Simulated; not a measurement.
# Se (P3_121): a series of runs

Runs on Se. Level: PBE. Tasks: relaxation of cell and atoms.

Everything below comes from runs of the program. Logs are shortened: lines on timing, memory, paths and dates and some standing lists are left out, and cuts for length are marked.

### Step 1. The crystal as given

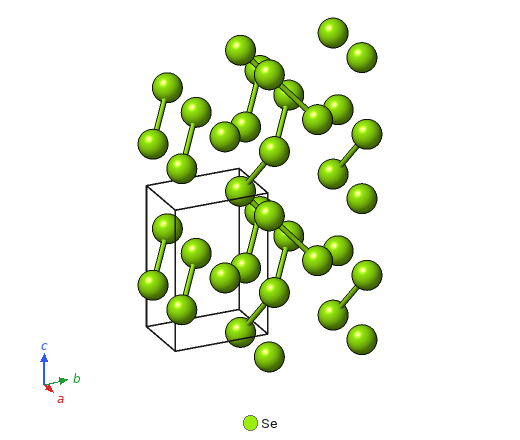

The structure, seen slightly off an axis (selenium green).

### Step 2. Relaxation of cell and atoms, PBE, target pressure 10 GPa, at which the enthalpy is minimised

Contents of input.yaml:

```yaml
crystal:
  lattice:
    - [4.3662, 0.0, 0.0]
    - [-2.1831, 3.781240118, 0.0]
    - [0.0, 0.0, 4.9536]
  atoms:
    - { symbol: Se, position: [0.7746, 0.7746, 0.0] }
    - { symbol: Se, position: [0.0, 0.2254, 0.6666666667] }
    - { symbol: Se, position: [0.2254, 0.0, 0.3333333333] }
hamiltonian:
  xc: pbe
  pseudopotentials: { kind: paw }
kpoints:
  mp_grid: { grid: [7, 7, 6] }
scf:
  occupations: { method: fermi_dirac, width: 0.05 }
output:
  forces: true
  stress: true
  eigenvalues: true
relax:
  f_tol: 0.01
  max_steps: 40
  cell: { stress_tol: 0.05, p_target: 10.0 }
```

Potentials or basis: built-in PAW.

On the command line:

```bash
> dft run input.yaml --threads 2 --pin off --max-ram 5632MiB --backend cpu --events-out ev --progress --plain --runs-dir out
```

Output:

```text
Warning: RAYON_NUM_THREADS=2 ignored (pool sized by the plan → 2); use --threads N
Engine: dft, x86_64-unknown-linux-gnu
Pseudopotentials: kind: paw
Pseudopotential: Se, paw, valence charge 16, recommended cutoff 420 eV (normal), Se.paw
Functional definition: PBE
  parameter kappa = 0.804
  parameter beta = 0.06672455060314922
  exchange = pbe_x(kappa = kappa, mu = beta*pi^2/3)
  correlation = pbe_c(beta = beta)
Crystal: 3 atoms, lattice volume = 81.782 Å³
Basis set: ecut = 420 eV, 1583 PW (Γ), exchange–correlation on 60×60×72 points (8 copies of the dense FFT grid, shifted against one another)
Bands: 29, of which v1, the nominal top of the filled ones, is band 24 counted from 1 (23 counted from 0)
Symmetry: 6 space group operations
Space group: P3121 (ITA 152), of the structure as read, at distance tolerance 4.3e-5 Å
k-points: 40 of 294 (time reversal used)
Non-local potential: Se, projectors of the file, l = 0: 2, l = 1: 2, l = 2: 3, l = 3: 1
PAW form: soft (Blöchl's): semilocal exchange-correlation on the pseudo side does not see the compensation charge
PAW one-centre angular grid: Se, 590 points (default); XC on 64 Gauss nodes
Initial density: superposition of atomic densities (neutral atoms: chi_scale 0, normalization atom), corrected by the library's trained network
Initial wavefunctions: pseudopotential atomic-orbital guess
Functional: x = pbe(κ = 0.804, μ = 0.2195149727645171), c = pbe(β = 0.06672455060314922)
SCF iter   1: F=—  HF=-16407.198641 eV  |F-HF|=—  |Δ(HF+E_count)|=         —  Δρ=1.32e-3  dr2=9.12e-4  ethr=1.77e-3  ⟨swp⟩=6.0  Hψ=4896  notcnv=0
preconditioner: auto → Resta (q_TF=auto, 2.496 Å⁻¹)  ε∞=3.8  [insulator: Δε(μ)=1.218 eV  Ē_g=10.448 eV  σ=0.050 eV  W_gap=1.00  n_scr=20 (ndim 8)  ℏωp=17.4 eV  f_vac=0.095  D(μ)=0.00/eV (n_scr^D=0)  ε∞_Penn≈3.8]
SCF iter   2: F=—  HF=-16407.199020 eV  |F-HF|=—  |Δ(HF+E_count)|=   3.78e-4  Δρ=7.98e-4  dr2=3.35e-4  ethr=1.90e-6  ⟨swp⟩=2.0  Hψ=2440  notcnv=0
SCF iter   3: F=—  HF=-16407.199372 eV  |F-HF|=—  |Δ(HF+E_count)|=   3.53e-4  Δρ=2.53e-4  dr2=4.17e-5  ethr=6.98e-7  ⟨swp⟩=3.0  Hψ=2113  notcnv=0
SCF iter   4: F=—  HF=-16407.199427 eV  |F-HF|=—  |Δ(HF+E_count)|=   5.49e-5  Δρ=7.17e-5  dr2=2.81e-6  ethr=8.69e-8  ⟨swp⟩=2.0  Hψ=1528  notcnv=0
SCF iter   5: F=—  HF=-16407.199429 eV  |F-HF|=—  |Δ(HF+E_count)|=   2.28e-6  Δρ=1.89e-5  dr2=3.78e-7  ethr=5.85e-9  ⟨swp⟩=2.0  Hψ=2113  notcnv=0
SCF iter   6: F=-16407.199429 eV  HF=-16407.199429 eV  |F-HF|=4.92e-8  |Δ(HF+E_count)|=   4.13e-8  Δρ=6.97e-6  dr2=4.78e-8  ethr=2.08e-10  ⟨swp⟩=6.0  Hψ=5232  notcnv=0
SCF 1 converged in 6 iterations: F = -16407.199429 eV  dr2 = 4.78e-8
relax step   1: F+E_penalty+E_count = -16407.19942937 eV  Δ(F+E_penalty+E_count) = +0.000e0 eV  max|allowed force component| = 4.013e-1 eV/Å  Δτ_max = 0.0000 Å  P = +2.779 GPa  Ω = 81.782 Å³  (6 SCF iters, dr2 threshold 1.00e-7 eV, accepted)
Crystal: 3 atoms, lattice volume = 71.565 Å³
Basis set: ecut = 420 eV, 1389 PW (Γ), exchange–correlation on 60×60×72 points (8 copies of the dense FFT grid, shifted against one another)
Initial density: handed on by an earlier stage of this run
Initial wavefunctions: those handed on with the density
iter 1 solved again at ethr=2.05e-5 eV; its pass at ethr=3.10e-3 eV (dr2=9.86e-3 eV) is discarded
SCF iter   1: F=—  HF=-16407.019048 eV  |F-HF|=—  |Δ(HF+E_count)|=         —  Δρ=5.02e-3  dr2=9.87e-3  ethr=2.05e-5  ⟨swp⟩=1.3  Hψ=5946  notcnv=0
preconditioner: auto → Resta (q_TF=auto, 2.553 Å⁻¹)  ε∞=4.0  [insulator: Δε(μ)=0.587 eV  Ē_g=10.675 eV  σ=0.050 eV  W_gap=0.99  n_scr=20 (ndim 8)  ℏωp=18.6 eV  f_vac=0.037  D(μ)=0.00/eV (n_scr^D=0)  ε∞_Penn≈4.0]
SCF iter   2: F=—  HF=-16407.018962 eV  |F-HF|=—  |Δ(HF+E_count)|=   8.55e-5  Δρ=2.86e-3  dr2=3.39e-3  ethr=2.05e-5  ⟨swp⟩=1.8  Hψ=1201  notcnv=0
SCF iter   3: F=—  HF=-16407.019364 eV  |F-HF|=—  |Δ(HF+E_count)|=   4.02e-4  Δρ=3.05e-4  dr2=7.51e-5  ethr=7.07e-6  ⟨swp⟩=2.0  Hψ=1578  notcnv=0
SCF iter   4: F=—  HF=-16407.019444 eV  |F-HF|=—  |Δ(HF+E_count)|=   8.05e-5  Δρ=7.23e-5  dr2=3.99e-6  ethr=1.56e-7  ⟨swp⟩=2.0  Hψ=1520  notcnv=0
[... 73 lines left out ...]
iter 1 solved again at ethr=5.04e-9 eV; its pass at ethr=3.10e-3 eV (dr2=2.42e-6 eV) is discarded
SCF iter   1: F=—  HF=-16406.780087 eV  |F-HF|=—  |Δ(HF+E_count)|=         —  Δρ=7.83e-5  dr2=2.26e-6  ethr=5.04e-9  ⟨swp⟩=3.0  Hψ=6755  notcnv=0
preconditioner: auto → Resta (q_TF=auto, 2.609 Å⁻¹)  ε∞=4.4  [insulator: Δε(μ)=0.680 eV  Ē_g=10.758 eV  σ=0.050 eV  W_gap=1.00  n_scr=22 (ndim 8)  ℏωp=19.9 eV  f_vac=0.011  D(μ)=0.00/eV (n_scr^D=0)  ε∞_Penn≈4.4]
SCF iter   2: F=—  HF=-16406.780053 eV  |F-HF|=—  |Δ(HF+E_count)|=   3.36e-5  Δρ=4.43e-5  dr2=7.75e-7  ethr=4.72e-9  ⟨swp⟩=1.0  Hψ=1160  notcnv=0
SCF iter   3: F=-16406.780053 eV  HF=-16406.780053 eV  |F-HF|=1.94e-9  |Δ(HF+E_count)|=   3.91e-8  Δρ=4.45e-6  dr2=7.75e-9  ethr=5.47e-11  ⟨swp⟩=4.8  Hψ=6338  notcnv=0
SCF 9 converged in 3 iterations: F = -16406.780053 eV  dr2 = 7.75e-9
relax step   9: F+E_penalty+E_count = -16406.78005334 eV  Δ(F+E_penalty+E_count) = +4.708e-3 eV  max|allowed force component| = 1.584e-5 eV/Å  Δτ_max = 0.0005 Å  P = +9.996 GPa  Ω = 62.732 Å³  energy of the carried Pulay correction = +1.269e-3 eV  (3 SCF iters, dr2 threshold 2.62e-8 eV, accepted)
Basis set: ecut = 420 eV, 1241 PW (Γ), exchange–correlation on 54×54×72 points (8 copies of the dense FFT grid, shifted against one another)
Initial wavefunctions: pseudopotential atomic-orbital guess (no wavefunctions were taken with the density)
iter 1 solved again at ethr=6.01e-8 eV; its pass at ethr=3.10e-3 eV (dr2=2.89e-5 eV) is discarded
SCF iter   1: F=—  HF=-16406.778147 eV  |F-HF|=—  |Δ(HF+E_count)|=         —  Δρ=3.76e-4  dr2=2.42e-6  ethr=6.01e-8  ⟨swp⟩=2.9  Hψ=7742  notcnv=0
SCF iter   2: F=—  HF=-16406.778852 eV  |F-HF|=—  |Δ(HF+E_count)|=   7.05e-4  Δρ=1.92e-4  dr2=7.66e-7  ethr=5.05e-9  ⟨swp⟩=2.0  Hψ=2120  notcnv=0
SCF iter   3: F=—  HF=-16406.779083 eV  |F-HF|=—  |Δ(HF+E_count)|=   2.31e-4  Δρ=5.25e-5  dr2=7.27e-8  ethr=1.60e-9  ⟨swp⟩=1.9  Hψ=1318  notcnv=0
SCF iter   4: F=—  HF=-16406.779101 eV  |F-HF|=—  |Δ(HF+E_count)|=   1.81e-5  Δρ=2.79e-6  dr2=1.14e-9  ethr=1.52e-10  ⟨swp⟩=2.0  Hψ=1520  notcnv=0
SCF iter   5: F=—  HF=-16406.779101 eV  |F-HF|=—  |Δ(HF+E_count)|=   3.15e-8  Δρ=2.64e-7  dr2=5.60e-11  ethr=2.38e-12  ⟨swp⟩=2.0  Hψ=2117  notcnv=0
SCF iter   6: F=-16406.779101 eV  HF=-16406.779101 eV  |F-HF|=2.55e-11  |Δ(HF+E_count)|=  6.18e-11  Δρ=1.30e-7  dr2=1.23e-11  ethr=1.00e-12  ⟨swp⟩=5.2  Hψ=5240  notcnv=0
SCF 10 converged in 6 iterations: F = -16406.779101 eV  dr2 = 1.23e-11
relax step  10: F+E_penalty+E_count = -16406.77910089 eV  Δ(F+E_penalty+E_count) = +9.525e-4 eV  max|allowed force component| = 6.262e-5 eV/Å  Δτ_max = 0.0000 Å  P = +9.995 GPa  Ω = 62.732 Å³  stress off target by 1.05e-2 GPa  SCF on the basis re-selected at this cell (its energy is not comparable with the rows above)  (6 SCF iters)
basis re-selected at this cell: Δ(F+E_penalty+E_count) = +9.525e-4 eV, ΔP = -0.002 GPa vs the last step (what re-selecting the basis moved, of the pressure what is left beyond the Pulay correction that the steps carried, after the strain that the cell walked since its last selection, with what the two solves' SCF thresholds leave and, on support functions, any second-order correction that the steps lacked; it is no measure of the basis error at this ecutwfc). The dense FFT grid was sized anew with the basis: this SCF ran on 27×27×36 points, the steps before it on 30×30×36, so part of this shift can come from that change (see relax.cell in the input reference). This SCF's stress stands 1.05e-2 GPa from its target on what of the cell is left free (relax.cell.stress_tol is 5.00e-2 GPa) and its largest allowed force component is 6.26e-5 eV/Å (relax.f_tol is 1.00e-2 eV/Å): within both
SCF converged after 6 iterations
Free energy (F): -16406.779101 eV
Harris-Foulkes:  -16406.779101 eV  (|F-HF|=2.55e-11)
Internal energy: -16406.779046 eV  (E = F + TS)
E sigma→0 (E₀):  -16406.779074 eV
Entropy (-TS):   -0.000055 eV (-0.018 meV/atom)
Fermi energy:    11.262625 eV
--- Per-component energies (eV) ---
  E_band       = -1052.640022
  E_kinetic    = 355.623785
  E_local      = -6569.258428  (includes V_loc(G=0)·N_el)
  E_nonlocal   = -1782.613913
  E_hartree    = 3293.338406
  E_xc         = -313.425301
  E_vxc        = -295.611365  (∫ρ·V_xc dr)
  E_paw        = -5735.904171  (= ΣΔE_a)
  E_vpaw       = 652.544738  (= ΣTr[D̂ρ^β])
  E_aug_tail   = -0.001785  (compensation charges beyond the density's cutoff)
  E_ewald      = -5654.537639
  E_smearing   = -0.000055  (= −TS)
  E_closure    = -0.000000  (closes the sum)
  Σ components = -16406.779101   (vs F -16406.779101, Δ=0.00e0)
--- Forces (eV/Å), atoms counted from 1 ---
  atom   1  Se    -0.00003131    -0.00005423     0.00000000
  atom   2  Se    -0.00003131     0.00005423    -0.00000000
  atom   3  Se     0.00006262    -0.00000000    -0.00000000
  max |Σ_I F_I| component: 9.25e-18 eV/Å
--- Stress (GPa, compression-positive) ---
        9.989510       0.000000       0.000000
        0.000000       9.989510       0.000000
        0.000000       0.000000      10.004714
  P = ⅓ Tr σ = 9.9946 GPa (99.946 kbar)
--- Band table (eV; the first three rows and the last of 40) ---
  k-point 0: bands = ["-37.6604", "-37.6604", "-37.6351", "-37.6333", "-37.6333", "-37.5961", "-37.5048", "-37.5023", "-37.5023", "-37.4652", "-37.4637", "-37.4637", "-37.4367", "-37.4278", "-37.4278", "-5.8754", "-1.4571", "-1.4571", "7.4061", "7.8954", "7.8954", "9.0281", "9.0281", "10.0176", "12.4089", "12.4089", "13.3097", "17.2563", "17.2563"]
  k-point 1: bands = ["-37.6668", "-37.6529", "-37.6366", "-37.6356", "-37.6286", "-37.5984", "-37.5048", "-37.5033", "-37.5012", "-37.4651", "-37.4639", "-37.4637", "-37.4359", "-37.4282", "-37.4280", "-5.7435", "-2.7203", "-0.1188", "7.2377", "7.4787", "8.1349", "9.1323", "9.2650", "10.0289", "12.1684", "12.1743", "12.9734", "16.6960", "18.1041"]
  k-point 2: bands = ["-37.6710", "-37.6459", "-37.6386", "-37.6374", "-37.6218", "-37.6048", "-37.5047", "-37.5041", "-37.5003", "-37.4647", "-37.4641", "-37.4639", "-37.4339", "-37.4294", "-37.4283", "-5.3502", "-3.8179", "1.0874", "6.4145", "7.6695", "8.0791", "9.3648", "9.6983", "10.0493", "11.7762", "11.7805", "12.2917", "16.0804", "17.8208"]
  k-point 39: bands = ["-37.6716", "-37.6403", "-37.6399", "-37.6371", "-37.6133", "-37.6133", "-37.5056", "-37.5052", "-37.4981", "-37.4673", "-37.4628", "-37.4623", "-37.4386", "-37.4375", "-37.4177", "-3.3336", "-3.1506", "-1.0788", "4.1936", "4.5166", "4.8909", "9.5773", "10.3735", "10.9187", "11.8170", "12.7487", "12.8374", "18.0436", "19.2066"]
--- Relaxed structure (9 steps of the walk, 9 accepted, 1 SCFs on fresh bases) ---
  F+E_penalty+E_count = -16406.77910089 eV   max|allowed force component| = 6.262e-5 eV/Å   (the final SCF, on the basis selected at the relaxed cell)
  cell:  # Å, volume = 62.7323 Å³
    - [3.7497986935235716, 9.04061454119794e-33, -5.664429646238593e-17]
    - [-1.8748993467617858, 3.247420927669112, 2.832214823119296e-17]
    - [-6.426484974490612e-17, -8.689977594035805e-33, 5.151632301450517]
  atoms:
    - { symbol: Se, position: [0.7270816339364075, 0.7270816339364076, -2.684687816670015e-18] }
    - { symbol: Se, position: [-1.6330100099498668e-17, 0.27291836606359265, 0.6666666666666665] }
    - { symbol: Se, position: [0.2729183660635927, 3.154050926457147e-19, 0.33333333333333326] }
```

Run time: 25 s. Hardware: 2 threads of Intel Xeon 6975P-C (Granite Rapids), shared host; peak memory 0.43 GiB.

Results:

```yaml
Free_energy: -16406.7791 eV
Relaxed_volume: 20.91 Å³/atom
Relaxed_cell: a = 3.750 Å, b = 3.750 Å, c = 5.152 Å, α = 90.00°, β = 90.00°, γ = 120.00°
Space_group_after_relaxing_to_0.05_Å: P3_121 (No. 152)
Energy_change_on_relaxing_the_enthalpy_is_what_falls: +140.1 meV/atom
Ionic_steps: 10
Pressure_after_relaxing: 10.0 GPa
Band_gap_on_the_k_mesh: 0.68 eV, indirect (least direct gap 0.80 eV)
```

The path:
```csv
step,energy change (eV),largest force (eV/Å),volume (Å³)
1,0.0000,0.4013,81.78
2,0.1800,0.5124,71.57
3,0.4352,0.5372,64.52
4,0.4244,0.3685,63.13
5,0.3942,0.1215,63.20
6,0.4137,0.0929,62.87
7,0.4617,0.0127,62.08
8,0.4147,0.0013,62.81
9,0.4194,0.0000,62.73
10,0.4203,0.0001,62.73
```

Final structure:
```cif
data_structure
_symmetry_space_group_name_H-M 'P 1'
_symmetry_Int_Tables_number 1
_cell_length_a 3.7498
_cell_length_b 3.7498
_cell_length_c 5.1516
_cell_angle_alpha 90.000
_cell_angle_beta 90.000
_cell_angle_gamma 120.000
_cell_volume 62.73
loop_
_atom_site_label
_atom_site_type_symbol
_atom_site_fract_x
_atom_site_fract_y
_atom_site_fract_z
_atom_site_occupancy
Se1 Se 0.72708 0.72708 0.00000 1
Se2 Se 0.00000 0.27292 0.66667 1
Se3 Se 0.27292 0.00000 0.33333 1
```

Caveat: the volume moved by over 15 % within the run, which can make the end points rough; odd divisions of the mesh miss points on the zone boundary, where band edges often lie, so the gap on the mesh can be too wide; the plane-wave basis is chosen anew once the cell has moved, so the energies of steps on either side of that aren't comparable.

### Step 3. Relaxation of cell and atoms, PBE, target pressure 20 GPa, at which the enthalpy is minimised

input.yaml: that of step 2 with these lines changed.

```diff
@@ -23,2 +23,2 @@
   max_steps: 40
-  cell: { stress_tol: 0.05, p_target: 10.0 }
+  cell: { stress_tol: 0.05, p_target: 20.0 }
```

Potentials or basis: built-in PAW.

On the command line:

```bash
> dft run input.yaml --threads 2 --pin off --max-ram 5632MiB --backend cpu --events-out ev --progress --plain --runs-dir out
```

Run time: 24 s. Hardware: 2 threads of Intel Xeon 6975P-C (Granite Rapids), shared host; peak memory 0.43 GiB.

It converged, with:

| Quantity | Value |
| --- | --- |
| Free energy | -16406.2188 eV |
| Relaxed volume | 18.85 Å³/atom |
| Relaxed cell | a = 3.565 Å, b = 3.565 Å, c = 5.137 Å, α = 90.00°, β = 90.00°, γ = 120.00° |
| Space group after relaxing (to 0.05 Å) | P3_121 (No. 152) |
| Energy change on relaxing (the enthalpy is what falls) | +326.9 meV/atom |
| Ionic steps | 9 |
| Pressure after relaxing | 20.0 GPa |
| Band gap on the k mesh | 0.30 eV, indirect (least direct gap 0.51 eV) |

Step by step:
| step | energy change (eV) | largest force (eV/Å) | volume (Å³) |
| --- | --- | --- | --- |
| 1 | 0.0000 | 0.4013 | 81.78 |
| 2 | 0.2394 | 0.7845 | 71.00 |
| 3 | 0.7078 | 1.0287 | 62.40 |
| 4 | 0.8025 | 0.8199 | 59.44 |
| 5 | 0.9193 | 0.3363 | 57.20 |
| 6 | 0.9888 | 0.0332 | 56.47 |
| 7 | 0.9805 | 0.0046 | 56.53 |
| 8 | 0.9793 | 0.0001 | 56.54 |
| 9 | 0.9807 | 0.0001 | 56.54 |

Final structure:
```
Se
1.0
     3.56518    0.00000    0.00000
    -1.78259    3.08754    0.00000
     0.00000    0.00000    5.13663
Se
3
Direct
  0.71193 0.71193 0.00000
  0.00000 0.28807 0.66667
  0.28807 0.00000 0.33333
```

Levels at points of the mesh, in eV from the valence-band top:
```
            k point  band 21  band 22  band 23  band 24  band 25  band 26  band 27  band 28
 (0.00, 0.00, 0.00)    -2.83    -1.99    -1.99    -1.30     1.58     1.58     2.73     6.08
(0.00, 0.00, -0.50)    -3.08    -1.37    -0.71    -0.71     0.42     0.90     0.90     4.31
```

Caveat: the volume moved by over 15 % within the run, which can make the end points rough; odd divisions of the mesh miss points on the zone boundary, where band edges often lie, so the gap on the mesh can be too wide; the plane-wave basis is chosen anew once the cell has moved, so the energies of steps on either side of that aren't comparable. A k mesh can miss the band edges.

### Step 4. Relaxation of cell and atoms, PBE, target pressure 30 GPa, at which the enthalpy is minimised

input.yaml: that of step 3 with these lines changed.

```diff
@@ -23,2 +23,2 @@
   max_steps: 40
-  cell: { stress_tol: 0.05, p_target: 20.0 }
+  cell: { stress_tol: 0.05, p_target: 30.0 }
```

On the command line:

```bash
> dft run input.yaml --threads 2 --pin off --max-ram 5632MiB --backend cpu --events-out ev --progress --plain --runs-dir out
```

Run time: 37 s. Hardware: 2 threads of Intel Xeon 6975P-C (Granite Rapids), shared host; peak memory 0.42 GiB.

Results (log left out):

| Quantity | Value |
| --- | --- |
| Free energy | -16405.4644 eV |
| Relaxed volume | 17.24 Å³/atom |
| Relaxed cell | a = 3.369 Å, b = 3.369 Å, c = 5.263 Å, α = 90.00°, β = 90.00°, γ = 120.00° |
| Space group after relaxing (to 0.05 Å) | P3_121 (No. 152) |
| Energy change on relaxing (the enthalpy is what falls) | +578.4 meV/atom |
| Ionic steps | 12 |
| Pressure after relaxing | 30.0 GPa |
| Band gap on the k mesh | none (metal or under the smearing width) |

The path:
```csv
step,energy change (eV),largest force (eV/Å),volume (Å³)
1,0.0000,0.4013,81.78
2,0.2846,0.9946,70.71
3,0.8703,1.4065,61.60
4,1.6240,1.3022,54.72
5,1.8455,0.6825,52.07
6,1.5991,0.3428,52.67
7,1.5782,0.1986,52.66
8,1.8140,0.1355,51.35
9,1.6960,0.0197,51.93
10,1.7330,0.0054,51.72
11,1.7334,0.0008,51.72
12,1.7351,0.0010,51.72
```

Final structure:
```
CELL_PARAMETERS angstrom
3.36850 0.00000 0.00000
-1.68425 2.91721 0.00000
0.00000 0.00000 5.26349
ATOMIC_POSITIONS crystal
Se 0.68871 0.68871 0.00000
Se 0.00000 0.31129 0.66667
Se 0.31129 0.00000 0.33333
```

Levels at points of the mesh, in eV from the Fermi level:
```
            k point  band 21  band 22  band 23  band 24  band 25  band 26  band 27  band 28
 (0.00, 0.00, 0.00)    -2.36    -1.97    -1.97    -1.65     1.80     1.80     3.38     5.65
(0.00, 0.00, -0.50)    -2.76    -0.75    -0.31    -0.31     0.19     1.38     1.38     3.93
```

Caveat: the volume moved by over 15 % within the run, which can make the end points rough; the plane-wave basis is chosen anew once the cell has moved, so the energies of steps on either side of that aren't comparable.

### Step 5. Overview

| cell | target pressure (GPa) | gap on the mesh (eV) | pressure (GPa) |
| --- | --- | --- | --- |
| relaxed to 10 GPa | 10 | 0.68 | 10.0 |
| relaxed to 20 GPa | 20 | 0.30 | 20.0 |
| relaxed to 30 GPa | 30 | none | 30.0 |

Alike in all rows: task relaxation of cell and atoms; level PBE; potentials or basis built-in PAW; no spin polarisation; k mesh 7 × 7 × 6; cutoff (eV) 420; smearing fermi-dirac 0.05 eV.

Caveats: the volume moved by over 15 % within the run, which can make the end points rough; the plane-wave basis is chosen anew once the cell has moved, so the energies of steps on either side of that aren't comparable; odd divisions of the mesh miss points on the zone boundary, where band edges often lie, so the gap on the mesh can be too wide (some runs).

Absolute energies hang on the potentials; compare differences alone.
